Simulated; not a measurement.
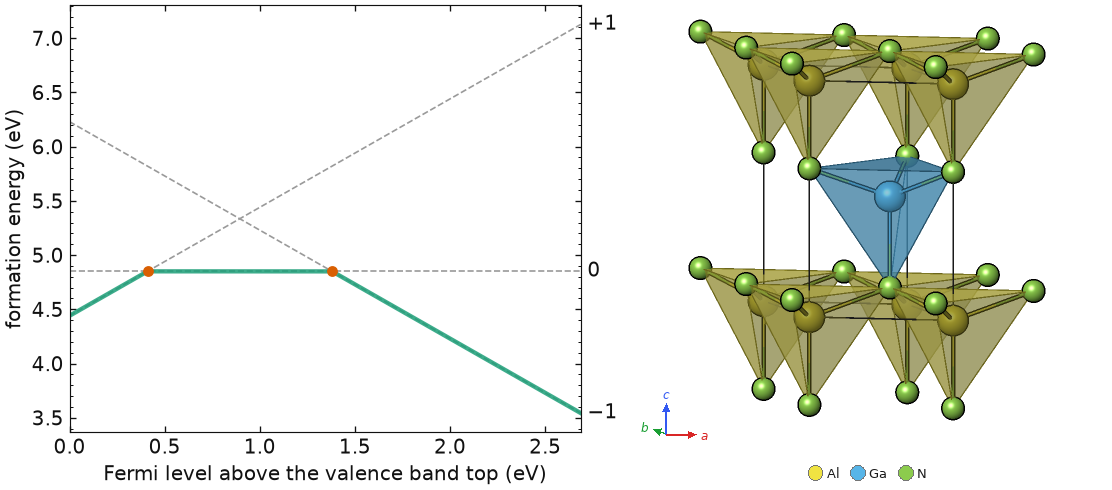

**Figure.** Formation energy of each charge state against the Fermi level for substitution (removed Al, added Co) in AlGaN₂. The thick line follows the lowest charge state; the axis spans the host's computed gap. The cell is drawn beside the plot.

The stable charge changes at 0.41 eV (+1/0) and 1.38 eV (0/−1) above the valence band top. Of the charges run, the lowest is +1 at the valence band top, 0 at mid-gap and −1 at the conduction band bottom, 2.69 eV higher. With the Fermi level at mid-gap the formation energy is 4.8 eV against the elements' standard states.

Computed with an electronic-structure code: charge states of a point defect in a periodic supercell, each relaxed, energies over the elements' standard states with the Fermi level at the host's valence band top, point-charge and potential alignment terms added, no band filling term, levels over that top; plane waves with PAW datasets; energies extrapolated to zero smearing. Level: PBE, allowed.

| setting | value |
| --- | --- |
| host atoms in supercell | 36 |
| wave cutoff | 420 eV |
| k mesh | 2×2×2 |
| occupations | Gaussian |
| smearing width | 0.01 eV |
| k shift | (0.5, 0.5, 0.5) (mesh steps) |
| start displacement | 0 Å |
| defect kind | substitution |
| removed element | Al |
| added element | Co |
| defect place | (0, 0, 0.9993) (fraction of the host cell vector) |
| host gap | 2.687 eV |
| static dielectric xx yy zz | (9.31, 9.31, 10.51) |

Cell as given: a = 3.172 Å, b = 3.172 Å, c = 5.143 Å, α = 90.00°, β = 90.00°, γ = 120.00°; 4 atoms.

Keep in mind: another magnetic order may lie lower; charged cell in a neutralising background; coarse k mesh; narrow smearing for a metal; potential alignment in doubt; small supercell; symmetry that the supercell leaves at the site kept.

Wall times with 36 atoms in the input: PBE single point, 8.2 s; PBE relaxation (3 runs), 84 to 99 s each. They ran on 4 threads of Arm Neoverse V1. Launch command: `dft run input.yaml --threads 4 --pin off --max-ram 6144MiB --backend cpu --events-out ev --progress --plain --runs-dir out`. This isn't a like-for-like benchmark. The machines were shared, and the program was a development build.
